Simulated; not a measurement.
# A series of single points on In2O3

System: In2O3 (C2/c, 10 atoms in the cell).
Method: DFT r2SCAN, scalar-relativistic, plane waves, PAW, no spin polarisation.

The 8 runs differ only in the geometry, by a strain of the cell at fixed fractional positions. Against run 5, the strain is εyy = η. The structure derives from an entry of the Crystallography Open Database.

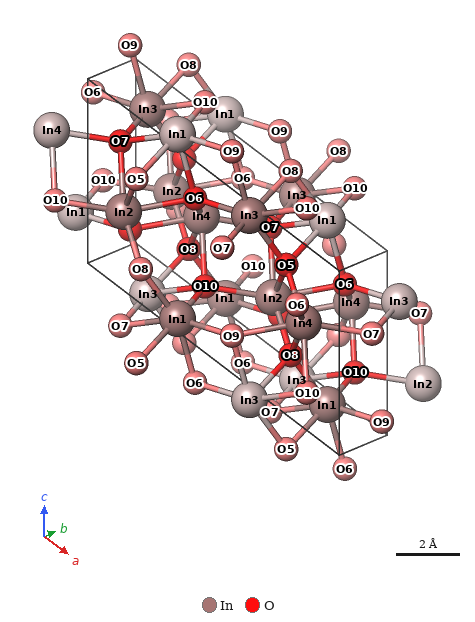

Figure 1. The structure of run 5 (ball-and-stick view of the cell 2 times as large as that of the calculation, set on its symmetry axes, seen slightly off an axis; neighbours outside the cell are drawn fainter; atoms are numbered from 1 in the order of the input).

**Input of run 5**
```yaml
crystal:
  lattice:
    - [2.7539365881, 1.7092349827, 4.8534198897]
    - [-2.7539365881, 1.7092349827, 4.8534198897]
    - [0.0, -3.4184699655, 4.8534198897]
  atoms:
    - { symbol: In, position: [0.3570704058, 0.3570704058, 0.3570704058] }
    - { symbol: In, position: [0.1429295942, 0.1429295942, 0.1429295942] }
    - { symbol: In, position: [0.6429295942, 0.6429295942, 0.6429295942] }
    - { symbol: In, position: [0.8570704058, 0.8570704058, 0.8570704058] }
    - { symbol: O, position: [0.5465740405, 0.9534259595, 0.25] }
    - { symbol: O, position: [0.25, 0.5465740405, 0.9534259595] }
    - { symbol: O, position: [0.9534259595, 0.25, 0.5465740405] }
    - { symbol: O, position: [0.4534259595, 0.0465740405, 0.75] }
    - { symbol: O, position: [0.75, 0.4534259595, 0.0465740405] }
    - { symbol: O, position: [0.0465740405, 0.75, 0.4534259595] }
basis:
  ecutwfc: 500
kpoints:
  mp_grid: { grid: [6, 6, 6] }
hamiltonian:
  xc: r2scan
scf:
  occupations: { method: gaussian, width: 0.05 }
output:
  forces: true
  stress: true
  eigenvalues: true
```

Command:
```bash
dft run input.yaml --threads 2 --pin off --max-ram 5120MiB --backend cpu --events-out ev --progress --plain --runs-dir out
```

Run 2 differs from it as follows:
```diff
-    - [2.7539365881, 1.7092349827, 4.8534198897]
-    - [-2.7539365881, 1.7092349827, 4.8534198897]
-    - [0.0, -3.4184699655, 4.8534198897]
+    - [2.7539365881, 1.411112602, 4.8534198897]
+    - [-2.7539365881, 1.411112602, 4.8534198897]
+    - [0.0, -2.8222252041, 4.8534198897]
```

**Results, with one run withheld**

| run | strain parameter η (%) | free energy per atom, from the lowest run given (meV) | pressure (GPa) | gap on the mesh (eV) |
| --- | --- | --- | --- | --- |
| 1 | −20.9302 | 398.33 | 48.34 | 2.11 |
| 2 | −17.4419 | ? | ? | ? |
| 3 | −13.9535 | 70.09 | 18.49 | 2.09 |
| 4 | −3.4884 | 0.00 | −6.28 | 1.50 |
| 5 | 0.0000 | 44.48 | −11.12 | 1.19 |
| 6 | 3.4884 | 109.65 | −14.78 | 0.91 |
| 7 | 5.2279 | 148.00 | −16.24 | 0.79 |
| 8 | 6.9767 | 189.64 | −17.50 | 0.68 |

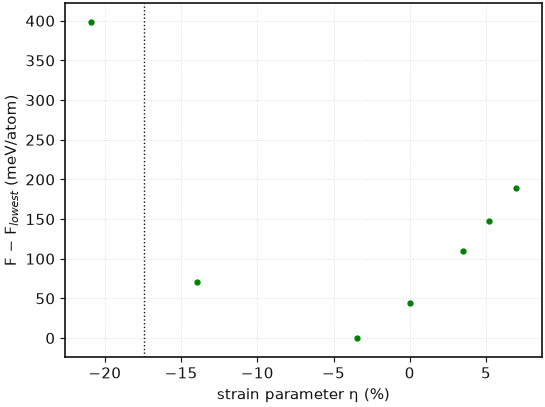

Figure 2. Free energy per atom of the runs given; the dotted line marks run 2.

Estimate the energy of run 2 from the others.

A cubic polynomial in the coordinate, fitted to the 7 runs given, misses them by at most 2.36 meV per atom. With x = η + 3.2399, it reads F = 0.14972 + 10.394 x + 1.1758 x² − 0.038604 x³ (meV per atom). At run 2 it gives 200.27 meV per atom, and the run itself gives 196.67. The fit has its minimum at η = −6.9734 %. The gap on the mesh lies between 0.68 eV (run 8) and 2.14 eV (run 2); run 2 has 2.14 eV. These are gaps of this functional on this mesh, which can miss the band edges; they aren't the measured gap.

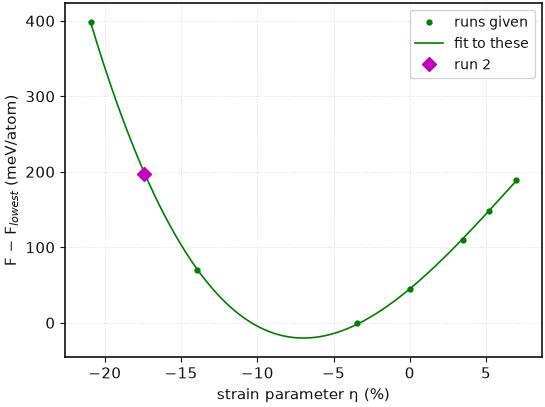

Figure 3. The fit and the withheld run.

**Output, shortened to warnings, some set-up lines, iterations and results (run 2)**
```
Basis set: ecut = 500 eV, 2887 PW (Γ), exchange–correlation on 180×180×180 points (64 copies of the dense FFT grid, shifted against one another)
Symmetry: 4 space group operations
k-points: 68 of 216
Initial density: superposition of atomic densities (neutral atoms: chi_scale 0, normalization atom), corrected by the library's trained network
[...]
SCF iter   1: F=—  HF=-25859.117682 eV  |F-HF|=—  |Δ(HF+E_count)|=         —  Δρ=1.22e-2  dr2=1.13e-1  dr2_τ=4.95e-1  ethr=1.77e-3  ⟨swp⟩=6.3  Hψ=16398  notcnv=0  defer=55
SCF iter   2: F=—  HF=-25859.338655 eV  |F-HF|=—  |Δ(HF+E_count)|=   2.21e-1  Δρ=6.94e-3  dr2=3.33e-2  dr2_τ=1.63e-3  ethr=1.28e-4  ⟨swp⟩=2.6  Hψ=7729  notcnv=0  defer=307
SCF iter   3: F=—  HF=-25859.336227 eV  |F-HF|=—  |Δ(HF+E_count)|=   2.43e-3  Δρ=1.60e-3  dr2=1.54e-3  dr2_τ=1.97e-4  ethr=3.79e-5  ⟨swp⟩=3.0  Hψ=6728  notcnv=0  defer=171
SCF iter   4: F=—  HF=-25859.336299 eV  |F-HF|=—  |Δ(HF+E_count)|=   7.24e-5  Δρ=8.52e-4  dr2=7.53e-4  dr2_τ=9.97e-5  ethr=1.75e-6  ⟨swp⟩=2.0  Hψ=6357  notcnv=0  defer=171
SCF iter   5: F=—  HF=-25859.336132 eV  |F-HF|=—  |Δ(HF+E_count)|=   1.68e-4  Δρ=3.25e-4  dr2=1.21e-4  dr2_τ=1.84e-6  ethr=8.56e-7  ⟨swp⟩=2.0  Hψ=4343  notcnv=0  defer=171
SCF iter   6: F=—  HF=-25859.336106 eV  |F-HF|=—  |Δ(HF+E_count)|=   2.50e-5  Δρ=6.15e-5  dr2=4.35e-6  dr2_τ=8.23e-8  ethr=1.38e-7  ⟨swp⟩=2.0  Hψ=4584  notcnv=0  defer=171
SCF iter   7: F=—  HF=-25859.336134 eV  |F-HF|=—  |Δ(HF+E_count)|=   2.73e-5  Δρ=6.70e-6  dr2=4.18e-8  dr2_τ=5.47e-9  ethr=1.14e-10  ⟨swp⟩=9.7  Hψ=18505  notcnv=0
SCF iter   8: F=-25859.336134 eV  HF=-25859.336134 eV  |F-HF|=1.18e-8  |Δ(HF+E_count)|=   1.95e-9  Δρ=4.20e-6  dr2=1.76e-8  dr2_τ=2.07e-9  ethr=4.75e-11  ⟨swp⟩=3.0  Hψ=12714  …
SCF 1 converged in 8 iterations: F = -25859.336134 eV  dr2 = 1.76e-8
SCF converged after 8 iterations
Free energy (F): -25859.336134 eV
Harris-Foulkes:  -25859.336134 eV  (|F-HF|=1.18e-8)
Internal energy: -25859.336134 eV  (E = F + TS)
E sigma→0 (E₀):  -25859.336134 eV
Fermi energy:    11.904888 eV
--- Per-component energies (eV) ---
  E_band       = 124.762909
  E_kinetic    = 2069.695967
  E_local      = -5555.261976  (includes V_loc(G=0)·N_el)
  E_nonlocal   = 1781.622333
  E_hartree    = 2171.156677
  E_xc         = -1245.757495
  E_vxc        = -1061.284544  (∫ρ·V_xc dr)
  E_paw        = -17730.654775  (= ΣΔE_a)
  E_vpaw       = -1520.461661  (= ΣTr[D̂ρ^β])
  E_aug_tail   = 0.006271  (compensation charges beyond the density's cutoff)
  E_vtau       = 68.129785  (kinetic-family band-sum trace: ∫τ·v_τ [+ j·A + Jᵃ·Aᵃ] dr)
  E_ewald      = -7353.813674
  E_core_change = 3.670538  (= ΣΔE_core)
  E_smearing   = -0.000000  (= −TS)
  E_closure    = -0.000000  (closes the sum)
  Σ components = -25859.336134   (vs F -25859.336134, Δ=0.00e0)
--- Forces (eV/Å), atoms counted from 1 ---
  atom   1  In    -1.20601065    -1.23860862    -0.64924208
  atom   2  In    -1.20601065     1.23860862     0.64924208
  atom   3  In     1.20601065     1.23860862     0.64924208
  atom   4  In     1.20601065    -1.23860862    -0.64924208
  atom   5  O     -0.98489046     0.00000000     0.00000000
  atom   6  O     -0.90730092    -0.46597604    -0.83377162
  atom   7  O     -0.90730092     0.46597604     0.83377162
  atom   8  O      0.98489046     0.00000000     0.00000000
  atom   9  O      0.90730092     0.46597604     0.83377162
  atom  10  O      0.90730092    -0.46597604    -0.83377162
  max |Σ_I F_I| component: 2.22e-16 eV/Å
--- Stress (GPa, compression-positive) ---
       20.922083       0.000000       0.000000
        0.000000      54.044702      -0.105484
        0.000000      -0.105487      20.017233
  P = ⅓ Tr σ = 31.6613 GPa (316.613 kbar)
```

Cost: 8 timed runs behind this (r2SCAN single point; inputs of 10 atoms) needed 16 to 21 s of wall time each (median 20 s), on 2 threads of Intel Xeon Platinum 8488C (Sapphire Rapids). The hosts were shared with other jobs. The program was a development build.
